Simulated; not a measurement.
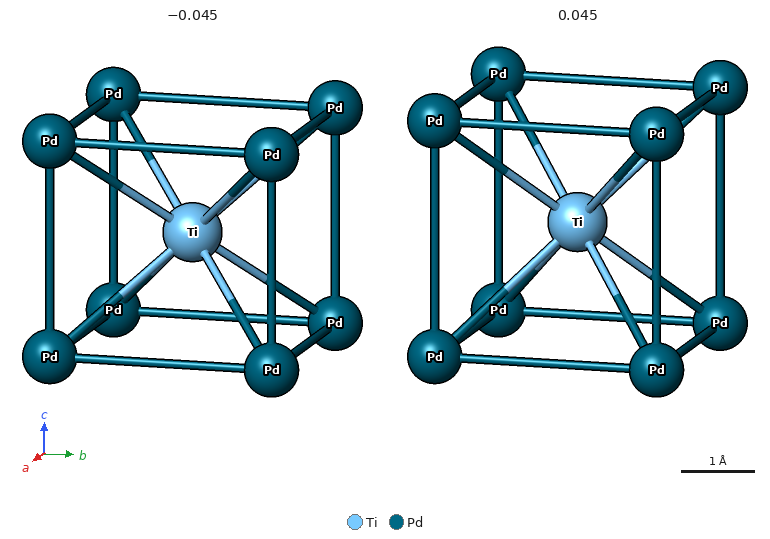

A crystal of TiPd (set up in Pm-3m), under strain along c alone (the other axes held, atoms fixed by symmetry), with energies (extrapolated to zero smearing) counted from the relaxed crystal, which is the row at zero. The picture shows the first and the last member. A ball-and-stick model of the cell of the calculation, seen slightly off an axis.

Computed with an electronic-structure code: DFT PBE, scalar-relativistic, plane waves, PAW. Set-up: plane-wave cutoff 420 eV; k-point mesh 14 × 14 × 14; occupations gaussian; smearing width 0.1 eV; no spin polarisation.

```tsv
strain	energy (meV/atom)	a (Å)	c (Å)
−0.045	11.52	3.176	3.033
−0.03	4.58	3.176	3.080
−0.015	0.98	3.176	3.128
0.0	0.00	3.176	3.176
0.015	?	?	?
0.03	4.05	3.176	3.271
0.045	9.95	3.176	3.319
```

### Estimate the missing row from the others, and compare with the calculation.

A parabola through three neighbouring rows (−0.015, 0.0, 0.03) gives, with Lagrange weights, (−0.3333)(0.98) + (1.0000)(0.00) + (0.3333)(4.05) = 1.02 meV/atom. The calculation gives 0.99 meV/atom (a = 3.176 Å, c = 3.223 Å). The estimate is 0.03 meV/atom too high. From the first member to the last: Pd–Pd 3.033 → 3.319 Å, Ti–Ti 3.033 → 3.319 Å, Pd–Ti 2.710 → 2.792 Å.

The whole series:

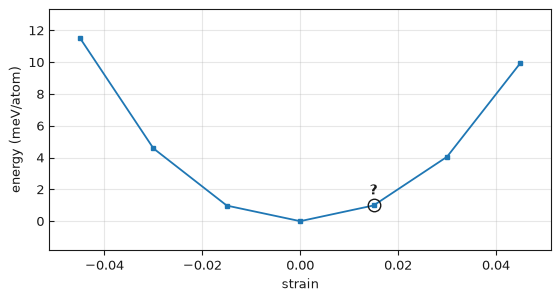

Timing: 7 of the runs behind this (PBE single point; inputs of 2 atoms) took 3.6 to 11 s of wall time each (median 8.2 s), on one thread (processor not recorded). The program was a development build.
